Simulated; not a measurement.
# Run report: EuZr₅Si₆O₂₄, single-point calculation (part 2 of 3)

The same run, continued: EuZr₅Si₆O₂₄ (defect cell, 36 atoms in the cell); DFT PBE+U, scalar-relativistic, plane waves, PAW, Ueff = 6 eV on Eu f, spin-polarised; cutoff 420 eV, 1×1×1 k-mesh, Gaussian smearing of 0.02 eV, collinear spins. The structure derives from a Materials Project entry. It belongs to a series of runs on one base structure; here: search for the state of the open shells.

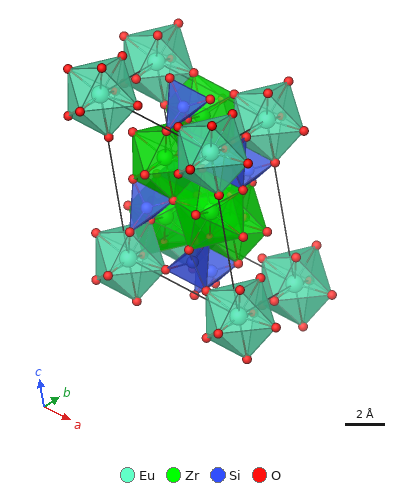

Fig. 1: The structure (polyhedral view of the cell of the calculation, seen slightly off an axis; polyhedra are completed across the faces of the cell). An atom can appear more than once, as a periodic image.

**Output, continued**
```
SCF iter   1: F=—  HF=-47173.031442 eV  |F-HF|=—  |Δ(HF+E_count)|=         —  Δρ=5.17e-2 (↑5.17e-2 ↓5.00e-2)  dr2=4.73e1  dr2_m=7.08e-1  M=5.000 μB ∫|m|=6.841 μB  β_m=0.30  ethr=3.10e-3  ⟨swp⟩=6.0  Hψ=1266  notcnv=0  defer=37
Mixer restart at iter 1: flushing history
preconditioner: auto → Resta (q_TF=auto, 2.511 Å⁻¹)  ε∞=4.9  [insulator: Δε(μ)=0.392 eV  Ē_g=13.340 eV  σ=0.020 eV  W_gap=1.00  n_scr=110 (ndim 8)  ℏωp=26.4 eV  f_vac=0.000  D(μ)=0.00/eV (n_scr^D=0)  ε∞_Penn≈4.9]
spin=Collinear: Resta preconditioning applied to the charge; magnetization (m = ρ↑ − ρ↓) channel mixes plain (no charge-response kernel on spin).
SCF iter   2: F=—  HF=-47165.162718 eV  |F-HF|=—  |Δ(HF+E_count)|=    7.87e0  Δρ=2.98e-2 (↑2.98e-2 ↓2.91e-2)  dr2=1.83e1  dr2_m=2.92e-1  M=5.000 μB ∫|m|=6.910 μB  β_m=0.48  ethr=3.10e-3  ⟨swp⟩=2.0  Hψ=570  notcnv=0  defer=62
SCF iter   3: F=—  HF=-47161.517337 eV  |F-HF|=—  |Δ(HF+E_count)|=    3.65e0  Δρ=1.07e-2 (↑1.07e-2 ↓1.04e-2)  dr2=1.87e0  dr2_m=2.02e-2  M=5.000 μB ∫|m|=6.942 μB  β_m=0.59  ethr=3.10e-3  ⟨swp⟩=2.5  Hψ=539  notcnv=0  defer=65
SCF iter   4: F=—  HF=-47161.477389 eV  |F-HF|=—  |Δ(HF+E_count)|=   3.99e-2  Δρ=4.25e-3 (↑4.25e-3 ↓3.17e-3)  dr2=1.55e-1  dr2_m=6.78e-3  M=5.000 μB ∫|m|=6.949 μB  β_m=0.79  ethr=7.63e-4  ⟨swp⟩=3.5  Hψ=553  notcnv=0  defer=60
SCF iter   5: F=—  HF=-47161.559684 eV  |F-HF|=—  |Δ(HF+E_count)|=         —  Δρ=2.80e-3 (↑2.80e-3 ↓1.62e-3)  dr2=4.73e-2  dr2_m=5.75e-3  M=5.000 μB ∫|m|=6.870 μB  β_m=0.79  ethr=6.34e-5  ⟨swp⟩=2.0  Hψ=578  notcnv=0  defer=60
Mixer restart at iter 5: flushing history
SCF iter   6: F=—  HF=-47166.509092 eV  |F-HF|=—  |Δ(HF+E_count)|=         —  Δρ=1.53e-2 (↑1.53e-2 ↓1.10e-3)  dr2=4.56e-1  dr2_m=2.23e-1  M=5.000 μB ∫|m|=7.063 μB  β_m=1.00  ethr=1.93e-5  ⟨swp⟩=3.5  Hψ=637  notcnv=0  defer=60
Mixer restart at iter 6: flushing history
SCF iter   7: F=—  HF=-47162.335623 eV  |F-HF|=—  |Δ(HF+E_count)|=    4.17e0  Δρ=8.21e-3 (↑8.21e-3 ↓3.24e-3)  dr2=3.96e-1  dr2_m=4.13e-2  M=5.000 μB ∫|m|=6.954 μB  β_m=0.79  ethr=2.04e-5  ⟨swp⟩=5.0  Hψ=956  notcnv=0  defer=60
SCF iter   8: F=—  HF=-47162.360365 eV  |F-HF|=—  |Δ(HF+E_count)|=   2.47e-2  Δρ=1.45e-2 (↑1.45e-2 ↓3.73e-3)  dr2=1.45e0  dr2_m=1.40e-1  M=5.005 μB ∫|m|=7.169 μB  β_m=0.49  ethr=2.04e-5  ⟨swp⟩=3.5  Hψ=744  notcnv=0  defer=62  recentre
SCF iter   9: F=—  HF=-47162.241687 eV  |F-HF|=—  |Δ(HF+E_count)|=   1.19e-1  Δρ=4.42e-3 (↑4.42e-3 ↓1.17e-3)  dr2=1.12e-1  dr2_m=1.37e-2  M=5.000 μB ∫|m|=6.996 μB  β_m=0.44  ethr=2.04e-5  ⟨swp⟩=4.0  Hψ=686  notcnv=0  defer=62
SCF iter  10: F=—  HF=-47162.227050 eV  |F-HF|=—  |Δ(HF+E_count)|=   1.46e-2  Δρ=2.87e-3 (↑2.87e-3 ↓3.64e-4)  dr2=3.67e-2  dr2_m=7.71e-3  M=5.000 μB ∫|m|=6.998 μB  β_m=0.72  ethr=2.04e-5  ⟨swp⟩=2.5  Hψ=478  notcnv=0  defer=60
SCF iter  11: F=—  HF=-47162.224388 eV  |F-HF|=—  |Δ(HF+E_count)|=   2.66e-3  Δρ=1.75e-3 (↑1.75e-3 ↓3.20e-4)  dr2=1.64e-2  dr2_m=2.74e-3  M=5.000 μB ∫|m|=6.996 μB  β_m=0.86  ethr=1.50e-5  ⟨swp⟩=2.0  Hψ=366  notcnv=0  defer=60
SCF iter  12: F=—  HF=-47162.223260 eV  |F-HF|=—  |Δ(HF+E_count)|=   1.13e-3  Δρ=1.26e-3 (↑1.26e-3 ↓1.26e-4)  dr2=8.09e-3  dr2_m=1.45e-3  M=5.000 μB ∫|m|=6.995 μB  β_m=0.70  ethr=6.68e-6  ⟨swp⟩=1.5  Hψ=325  notcnv=0  defer=60
SCF iter  13: F=—  HF=-47162.222232 eV  |F-HF|=—  |Δ(HF+E_count)|=   1.03e-3  Δρ=6.46e-4 (↑6.46e-4 ↓5.57e-5)  dr2=2.23e-3  dr2_m=4.12e-4  M=5.000 μB ∫|m|=6.994 μB  β_m=0.76  ethr=3.30e-6  ⟨swp⟩=2.0  Hψ=377  notcnv=0  defer=60
SCF iter  14: F=—  HF=-47162.221926 eV  |F-HF|=—  |Δ(HF+E_count)|=   3.07e-4  Δρ=2.81e-4 (↑2.81e-4 ↓2.56e-5)  dr2=4.12e-4  dr2_m=7.12e-5  M=5.000 μB ∫|m|=6.994 μB  β_m=0.72  ethr=9.09e-7  ⟨swp⟩=1.5  Hψ=394  notcnv=0  defer=60
SCF iter  15: F=—  HF=-47162.221871 eV  |F-HF|=—  |Δ(HF+E_count)|=   5.48e-5  Δρ=1.09e-4 (↑1.09e-4 ↓1.25e-5)  dr2=5.89e-5  dr2_m=1.06e-5  M=5.000 μB ∫|m|=6.994 μB  β_m=0.74  ethr=1.68e-7  ⟨swp⟩=2.0  Hψ=381  notcnv=0  defer=60
SCF iter  16: F=—  HF=-47162.221863 eV  |F-HF|=—  |Δ(HF+E_count)|=   7.36e-6  Δρ=1.82e-5 (↑1.82e-5 ↓4.94e-6)  dr2=2.23e-6  dr2_m=3.21e-7  M=5.000 μB ∫|m|=6.995 μB  β_m=0.87  ethr=2.40e-8  ⟨swp⟩=2.5  Hψ=494  notcnv=0  defer=60
SCF iter  17: F=—  HF=-47165.602748 eV  |F-HF|=—  |Δ(HF+E_count)|=         —  Δρ=1.09e-2 (↑1.09e-2 ↓2.16e-4)  dr2=1.19e-1  dr2_m=1.11e-1  M=5.000 μB ∫|m|=7.071 μB  β_m=1.00  ethr=9.09e-10  ⟨swp⟩=2.0  Hψ=560  notcnv=0  defer=60
Mixer restart at iter 17: flushing history
SCF iter  18: F=—  HF=-47162.181242 eV  |F-HF|=—  |Δ(HF+E_count)|=    3.42e0  Δρ=5.03e-3 (↑5.03e-3 ↓1.37e-3)  dr2=1.39e-1  dr2_m=1.81e-2  M=5.000 μB ∫|m|=6.995 μB  β_m=0.87  ethr=2.04e-5  ⟨swp⟩=3.5  Hψ=782  notcnv=0  defer=63
SCF iter  19: F=—  HF=-47162.220675 eV  |F-HF|=—  |Δ(HF+E_count)|=   3.94e-2  Δρ=1.33e-2 (↑1.33e-2 ↓2.73e-3)  dr2=1.17e0  dr2_m=1.24e-1  M=5.041 μB ∫|m|=7.135 μB  β_m=0.46  ethr=2.04e-5  ⟨swp⟩=3.0  Hψ=634  notcnv=0  defer=63  recentre
SCF iter  20: F=—  HF=-47162.170986 eV  |F-HF|=—  |Δ(HF+E_count)|=   4.97e-2  Δρ=3.57e-3 (↑3.57e-3 ↓6.41e-4)  dr2=6.86e-2  dr2_m=9.96e-3  M=5.000 μB ∫|m|=7.000 μB  β_m=0.48  ethr=2.04e-5  ⟨swp⟩=3.0  Hψ=581  notcnv=0  defer=63
SCF iter  21: F=—  HF=-47162.165605 eV  |F-HF|=—  |Δ(HF+E_count)|=   5.38e-3  Δρ=2.46e-3 (↑2.46e-3 ↓1.12e-4)  dr2=3.03e-2  dr2_m=5.52e-3  M=5.000 μB ∫|m|=6.999 μB  β_m=0.74  ethr=2.04e-5  ⟨swp⟩=1.5  Hψ=380  notcnv=0  defer=60
SCF iter  22: F=—  HF=-47162.163605 eV  |F-HF|=—  |Δ(HF+E_count)|=   2.00e-3  Δρ=1.42e-3 (↑1.42e-3 ↓1.77e-4)  dr2=1.27e-2  dr2_m=1.66e-3  M=5.000 μB ∫|m|=6.996 μB  β_m=0.75  ethr=1.24e-5  ⟨swp⟩=2.0  Hψ=332  notcnv=0  defer=60
SCF iter  23: F=—  HF=-47162.162036 eV  |F-HF|=—  |Δ(HF+E_count)|=   1.57e-3  Δρ=8.83e-4 (↑8.83e-4 ↓6.77e-5)  dr2=4.52e-3  dr2_m=7.26e-4  M=5.000 μB ∫|m|=6.995 μB  β_m=0.72  ethr=5.19e-6  ⟨swp⟩=1.0  Hψ=324  notcnv=0  defer=60
SCF iter  24: F=—  HF=-47162.161495 eV  |F-HF|=—  |Δ(HF+E_count)|=         —  Δρ=4.88e-4 (↑4.88e-4 ↓3.54e-5)  dr2=1.32e-3  dr2_m=2.20e-4  M=5.000 μB ∫|m|=6.996 μB  ethr=1.85e-6  ⟨swp⟩=1.5  Hψ=325  notcnv=0  defer=60
Mixer restart at iter 24: flushing history
SCF iter  25: F=—  HF=-47162.221863 eV  |F-HF|=—  |Δ(HF+E_count)|=         —  Δρ=8.65e-6 (↑8.65e-6 ↓2.34e-6)  dr2=3.76e-7  dr2_m=7.10e-8  M=5.000 μB ∫|m|=6.995 μB  β_m=0.72  ethr=9.09e-10  ⟨swp⟩=4.0  Hψ=924  notcnv=0  defer=60
SCF iter  26: F=—  HF=-47162.221863 eV  |F-HF|=—  |Δ(HF+E_count)|=   1.32e-8  Δρ=3.07e-6 (↑2.72e-6 ↓3.07e-6)  dr2=8.25e-8  dr2_m=3.47e-9  M=5.000 μB ∫|m|=6.995 μB  β_m=0.68  ethr=1.53e-10  ⟨swp⟩=2.0  Hψ=547  notcnv=0  defer=60
SCF iter  27: F=—  HF=-47162.221863 eV  |F-HF|=—  |Δ(HF+E_count)|=         —  Δρ=1.58e-6 (↑1.58e-6 ↓7.19e-7)  dr2=2.31e-8  dr2_m=2.05e-9  M=5.000 μB ∫|m|=6.995 μB  β_m=1.00  ethr=3.37e-11  ⟨swp⟩=2.0  Hψ=528  notcnv=0  defer=60
Mixer restart at iter 27: flushing history
SCF iter  28: F=—  HF=-47160.466657 eV  |F-HF|=—  |Δ(HF+E_count)|=         —  Δρ=1.29e-2 (↑1.29e-2 ↓5.27e-4)  dr2=2.73e-1  dr2_m=1.59e-1  M=5.000 μB ∫|m|=7.276 μB  ethr=2.04e-5  ⟨swp⟩=2.5  Hψ=434  notcnv=0  defer=60
Mixer restart at iter 28: flushing history
SCF iter  29: F=—  HF=-47162.221863 eV  |F-HF|=—  |Δ(HF+E_count)|=         —  Δρ=1.86e-6 (↑1.86e-6 ↓7.29e-7)  dr2=3.13e-8  dr2_m=2.77e-9  M=5.000 μB ∫|m|=6.995 μB  β_m=0.68  ethr=9.41e-12  ⟨swp⟩=3.0  Hψ=793  notcnv=0  defer=60
SCF iter  30: F=—  HF=-47162.221863 eV  |F-HF|=—  |Δ(HF+E_count)|=  6.91e-10  Δρ=1.11e-6 (↑1.11e-6 ↓9.14e-7)  dr2=1.14e-8  dr2_m=5.19e-10  M=5.000 μB ∫|m|=6.995 μB  β_m=0.60  ethr=9.41e-12  ⟨swp⟩=2.0  Hψ=537  notcnv=0  defer=60
SCF iter  31: F=-47162.221863 eV  HF=-47162.221863 eV  |F-HF|=8.00e-10  |Δ(HF+E_count)|=   1.31e-9  Δρ=3.94e-7 (↑3.94e-7 ↓2.99e-7)  dr2=2.59e-9  dr2_m=1.43e-10  M=5.000 μB ∫|m|=6.995 μB  ethr=4.64e-12  ⟨swp⟩=11.5  Hψ=1821  notcnv=0
SCF 1 converged in 31 iterations: F = -47162.221863 eV  dr2 = 2.59e-9
  greatest PAW one-centre occupation: 1.000 electrons in one spin orbital (limit 2), on the Eu atom at site 0 (counted from 0), in its partial waves of l = 0
Symmetry: 2 space group operations
Initial density: read from a saved state, or passed on in memory by an earlier SCF of this step, an earlier step, the calling program or the single point that the run made first
Starting moments: Σ|m| = 6 μB on 1 of 36 sites; this step starts from the density that it was given
iter 1 solved again at ethr=7.67e-12 eV; its pass at ethr=4.08e-7 eV (dr2=1.88e-8 eV) is discarded
SCF iter   1: F=—  HF=-47162.221863 eV  |F-HF|=—  |Δ(HF+E_count)|=         —  Δρ=3.96e-7 (↑3.96e-7 ↓3.00e-7)  dr2=2.61e-9  dr2_m=1.44e-10  M=5.000 μB ∫|m|=6.995 μB  ethr=7.67e-12  ⟨swp⟩=1.0  Hψ=3722  notcnv=0
preconditioner: auto → Resta (q_TF=auto, 2.511 Å⁻¹)  ε∞=4.2  [insulator: Δε(μ)=3.176 eV  Ē_g=15.842 eV  σ=0.020 eV  W_gap=0.50  n_scr=110 (ndim 8)  ℏωp=28.2 eV  f_vac=0.016  D(μ)=57.16/eV (n_scr^D=898)  ε∞_Penn≈4.2]
spin=Collinear: Resta preconditioning applied to the charge; magnetization (m = ρ↑ − ρ↓) channel mixes plain (no charge-response kernel on spin).
SCF iter   2: F=—  HF=-47162.231763 eV  |F-HF|=—  |Δ(HF+E_count)|=   9.90e-3  Δρ=1.36e-3 (↑1.36e-3 ↓2.10e-4)  dr2=1.00e-2  dr2_m=1.64e-3  M=5.000 μB ∫|m|=6.999 μB  ethr=4.08e-7  ⟨swp⟩=1.5  Hψ=1371  notcnv=0
preconditioner: auto → Kerker (q_TF=auto, 2.511 Å⁻¹)  [metal: Δε(μ)=0.004 eV  Ē_g=15.797 eV  σ=0.020 eV  W_gap=0.10  n_scr=110 (ndim 8)  ℏωp=28.2 eV  f_vac=0.016  D(μ)=56.69/eV (n_scr^D=890)]
spin=Collinear: Kerker preconditioning applied to the charge; magnetization (m = ρ↑ − ρ↓) channel mixes plain (no charge-response kernel on spin).
SCF iter   3: F=—  HF=-47162.254916 eV  |F-HF|=—  |Δ(HF+E_count)|=   2.32e-2  Δρ=9.98e-4 (↑9.98e-4 ↓1.23e-4)  dr2=5.35e-3  dr2_m=8.89e-4  M=5.000 μB ∫|m|=7.015 μB  ethr=4.08e-7  ⟨swp⟩=1.0  Hψ=948  notcnv=0
SCF iter   4: F=—  HF=-47162.260630 eV  |F-HF|=—  |Δ(HF+E_count)|=   5.71e-3  Δρ=2.71e-4 (↑2.71e-4 ↓2.28e-5)  dr2=3.86e-4  dr2_m=6.50e-5  M=5.000 μB ∫|m|=7.024 μB  ethr=4.08e-7  ⟨swp⟩=1.0  Hψ=822  notcnv=0
SCF iter   5: F=—  HF=-47162.260637 eV  |F-HF|=—  |Δ(HF+E_count)|=   7.04e-6  Δρ=1.00e-5 (↑1.00e-5 ↓3.24e-6)  dr2=8.67e-7  dr2_m=6.85e-8  M=5.000 μB ∫|m|=7.024 μB  ethr=1.93e-7  ⟨swp⟩=1.0  Hψ=681  notcnv=0
SCF iter   6: F=-47162.260637 eV  HF=-47162.260637 eV  |F-HF|=8.17e-9  |Δ(HF+E_count)|=   5.40e-8  Δρ=9.21e-7 (↑8.39e-7 ↓9.21e-7)  dr2=9.70e-9  dr2_m=3.73e-10  M=5.000 μB ∫|m|=7.024 μB  ethr=4.08e-11  ⟨swp⟩=2.0  Hψ=889  notcnv=0
SCF iter   7: F=-47162.260637 eV  HF=-47162.260637 eV  |F-HF|=8.20e-9  |Δ(HF+E_count)|=  5.09e-11  Δρ=9.19e-7 (↑8.38e-7 ↓9.19e-7)  dr2=9.72e-9  dr2_m=3.75e-10  M=5.000 μB ∫|m|=7.024 μB  ethr=3.96e-12  ⟨swp⟩=1.0  Hψ=1131  notcnv=0
SCF 2 converged in 7 iterations: F = -47162.260637 eV  dr2 = 9.72e-9
Initial wavefunctions: those read from a saved state, or passed on in memory by an earlier step or the calling program
iter 1 solved again at ethr=4.02e-12 eV; its pass at ethr=3.10e-3 eV (dr2=9.85e-9 eV) is discarded
SCF iter   1: F=—  HF=-47162.260637 eV  |F-HF|=—  |Δ(HF+E_count)|=         —  Δρ=9.20e-7 (↑8.39e-7 ↓9.20e-7)  dr2=9.76e-9  dr2_m=3.75e-10  M=5.000 μB ∫|m|=7.024 μB  β_m=0.30  ethr=4.02e-12  ⟨swp⟩=2.5  Hψ=1010  notcnv=0
preconditioner: auto → Kerker (q_TF=auto, 2.511 Å⁻¹)  [metal: Δε(μ)=0.001 eV  Ē_g=15.802 eV  σ=0.020 eV  W_gap=0.03  n_scr=110 (ndim 8)  ℏωp=28.2 eV  f_vac=0.016  D(μ)=57.42/eV (n_scr^D=898)]
spin=Collinear: Kerker preconditioning applied to the charge; magnetization (m = ρ↑ − ρ↓) channel mixes plain (no charge-response kernel on spin).
SCF iter   2: F=-47162.260637 eV  HF=-47162.260637 eV  |F-HF|=4.26e-9  |Δ(HF+E_count)|=   1.50e-9  Δρ=8.16e-7 (↑8.16e-7 ↓5.34e-7)  dr2=5.40e-9  dr2_m=8.18e-10  M=5.000 μB ∫|m|=7.024 μB  ethr=3.98e-12  ⟨swp⟩=10.5  Hψ=1262  notcnv=0
SCF 3 converged in 2 iterations: F = -47162.260637 eV  dr2 = 5.40e-9
Symmetry: 1 space group operations
iter 1 solved again at ethr=1.53e-11 eV; its pass at ethr=4.08e-7 eV (dr2=3.74e-8 eV) is discarded
```

Cost: a run of the PBE+U single point behind this (36 atoms in its input) took 67 s of wall time on 8 threads of Arm Neoverse V1, with a peak memory of 0.87 GiB. The command was `dft run input.yaml --threads 8 --pin off --max-ram 16384MiB --backend cpu --events-out ev --progress --plain --runs-dir out`. The host was shared, so the time is rough. The program was a development build.
